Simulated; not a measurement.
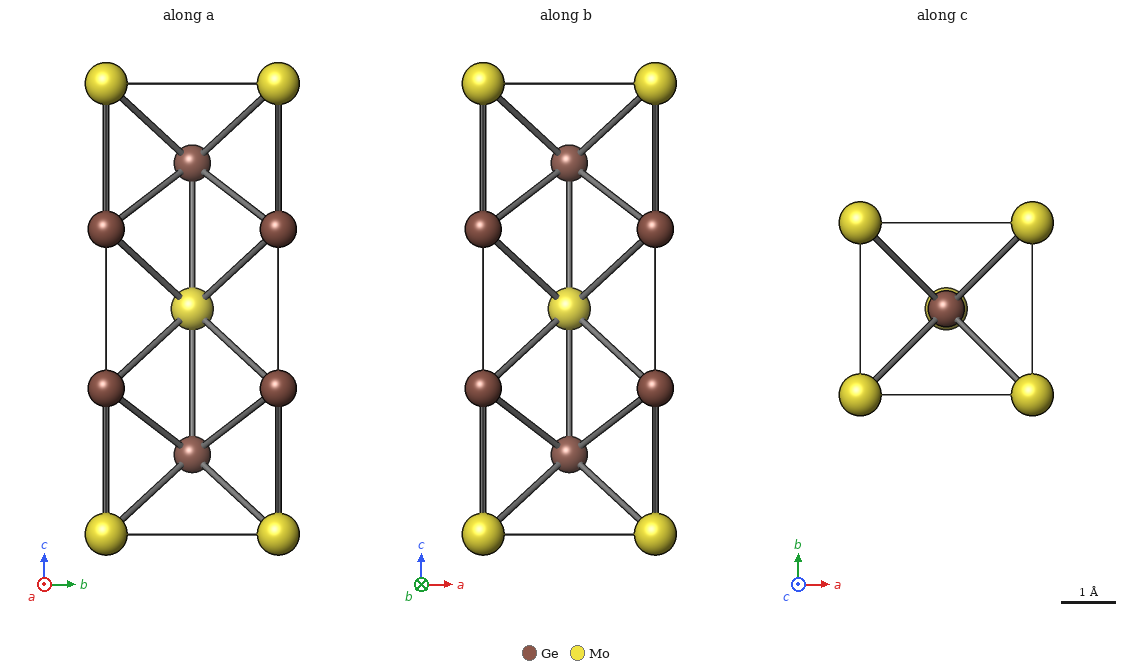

Ball-and-stick drawing of the structure, looking along the a axis, along the b axis and along the c axis. The lines enclose the conventional unit cell; boundary atoms appear with their images.

The box has a = 3.227 Å, b = 3.227 Å, c = 8.449 Å, α = 90.00°, β = 90.00°, γ = 90.00°.

The composition is Ge2Mo.

Q: What kind of lattice is this?

A: Body-centred tetragonal.

Q: What space-group symmetry does the structure have?

A: I4/mmm (No. 139), with Ge on 4e and Mo on 2a.

Q: Describe the coordination of Ge.

A: Five Mo and four Ge (about 2.7 Å to Mo, 2.6 Å to Ge). Not all metal-metal contacts are counted.

Q: What are the neighbours of Mo?

A: Each Mo has ten Ge at about 2.7 Å. Not all metal-metal contacts are counted.

Q: Is the bonded network molecular, chain-like, layered or three-dimensional?

A: The bonds build a three-dimensional framework.

Provenance: a structure listed in the Materials Project. The cell was then strained or its atoms displaced on purpose. It went into a calculation with the program.

At this level of theory the cell isn't at rest (force components up to 2.0 eV/Å), so its distances can differ from those at equilibrium, the more so the softer the solid.

Timing: the PBEsol single point behind this (3 atoms in its input) needed 30 s (wall time) on one thread (processor not recorded). Launch command: `dft run input.yaml --threads 1 --pin off --max-ram 1331MiB --backend cpu --events-out ev --progress --plain --runs-dir out`. The program was a development build.
